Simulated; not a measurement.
MgAu: several calculations on one system

### Relaxation

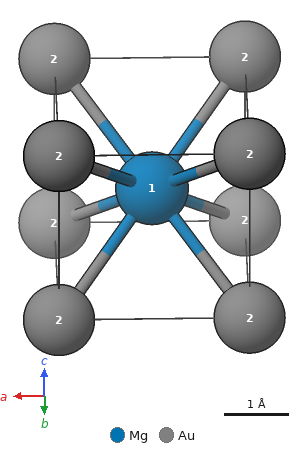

Starting structure of solid MgAu (set up in Pm-3m). The picture is a ball-and-stick view of the cell of the calculation, seen from a free direction.

Case: relaxed at 50 GPa.

Level of theory: DFT PBE, scalar-relativistic, plane waves, PAW.

Input
```yaml
crystal:
  lattice:
    - [3.0195388715, 0.0, 0.0]
    - [0.0, 3.0195388715, 0.0]
    - [0.0, 0.0, 3.0195388715]
  atoms:
    - { symbol: Mg, position: [0.5, 0.5, 0.5] }
    - { symbol: Au, position: [0.0, 0.0, 0.0] }
basis:
  ecutwfc: 420
kpoints:
  mp_grid: { grid: [14, 14, 14] }
hamiltonian:
  xc: pbe
scf:
  occupations: { method: gaussian, width: 0.1 }
output:
  forces: true
  stress: true
  eigenvalues: true
relax:
  adjacent_minimum: "off"
  f_tol: 0.008
  max_steps: 50
  cell: { stress_tol: 0.08, p_target: 50.0 }
```

Q: Predict the outcome.

A: After 3 accepted moves (4 points after the start) the energy has risen by 0.203 eV per cell of the calculation. With the target pressure of 50 GPa, the enthalpy E + pV changes by −15.8 meV per cell of the calculation. All forces vanish by symmetry, so only the cell relaxes. The pressure goes from 42.93 to 50.00 GPa. The SCF was repeated once at an unchanged geometry on a basis and grid sized afresh for the cell, which shifted the energy by 0.2 meV per cell of the calculation at most. The atoms keep their places relative to the cell (all moves are under 0.005 Å). The drawn cell changes as follows: a = b = c 3.020 → 2.994 Å (−0.9 %); the volume changes by −2.6 %. Some distances before and after: Mg1–Au2 2.615 → 2.593 Å. The space group stays Pm-3m (No. 221).

The end point in the same view:

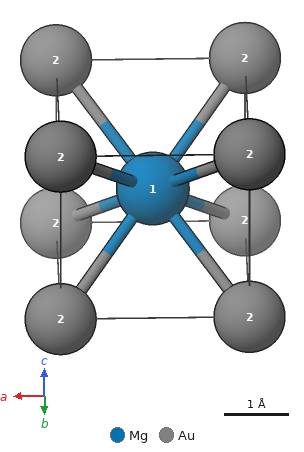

### Relaxation

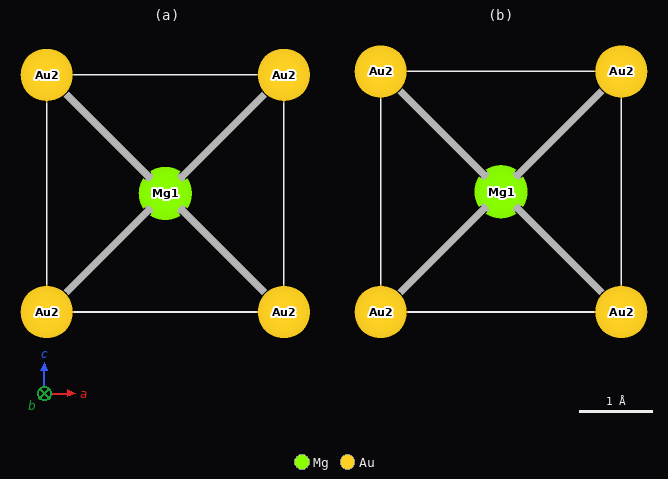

The structure of solid MgAu (set up in Pm-3m) before (left) and after (right) a relaxation, at one scale.

The picture is a ball-and-stick view of the cell of the calculation, seen along the b axis.

Theory: DFT PBE, scalar-relativistic, plane waves, PAW. Set-up: plane-wave cutoff 420 eV; k-point mesh 14 × 14 × 14; occupations gaussian; smearing width 0.1 eV; no spin polarisation; cell and atoms relaxed; force threshold 0.005 eV/Å; at most 80 steps.

Describe what moved and what it gained.

After 3 accepted moves (4 points after the start) the energy has fallen by 17.5 meV per cell of the calculation. All forces vanish by symmetry, so only the cell relaxes. Pressure: 3.88 GPa at the start and 0.01 GPa at the end. The SCF was repeated once at an unchanged geometry on a basis and grid sized afresh for the cell, which shifted the energy by 0.3 meV per cell of the calculation at most. The atoms keep their places relative to the cell (all moves are under 0.005 Å). Cell: a = b = c 3.259 → 3.306 Å (+1.4 %). Volume +4.3 %. Near-neighbour distances that change, for instance: Mg1–Au2 2.822 → 2.863 Å. The space group stays Pm-3m (No. 221). The run took of the order of 23 core-seconds on a shared host.

### Series

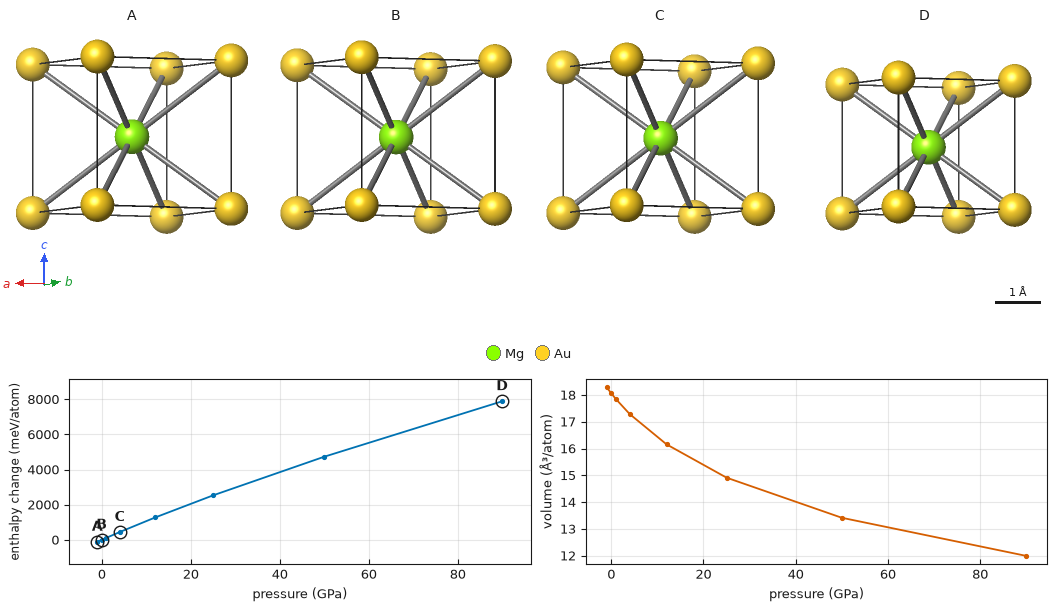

Members of a series of calculations on crystalline MgAu (set up in Pm-3m), marked on the first curve. A ball-and-stick model of the cell of the calculation, seen from a free direction.

Level of theory: DFT PBE, scalar-relativistic, plane waves, PAW. Settings: plane-wave cutoff 420 eV; k-point mesh 14 × 14 × 14; occupations gaussian; smearing width 0.1 eV; no spin polarisation.

Q: How does the crystal respond to pressure?

A: The structure is relaxed at several pressures. A (pressure −1.0 GPa): enthalpy change −113 meV/atom, volume 18.29 Å³ per atom. B (pressure 0.0 GPa): enthalpy change 0.0 meV/atom, volume 18.06 Å³ per atom. C (pressure 4.0 GPa): enthalpy change 441 meV/atom, volume 17.29 Å³ per atom. D (pressure 90.0 GPa): enthalpy change 7886 meV/atom, volume 11.99 Å³ per atom. The rest compares A with D. The drawn cell changes as follows: a = b = c 3.319 → 2.884 Å (−13.1 %); the volume changes by −34.4 %. Near-neighbour distances before and after: Au–Mg 2.875 → 2.497 Å.

Hardware used for the timed run behind this: 4 threads of Arm Neoverse V1. The machine was shared, and the program was a development build.
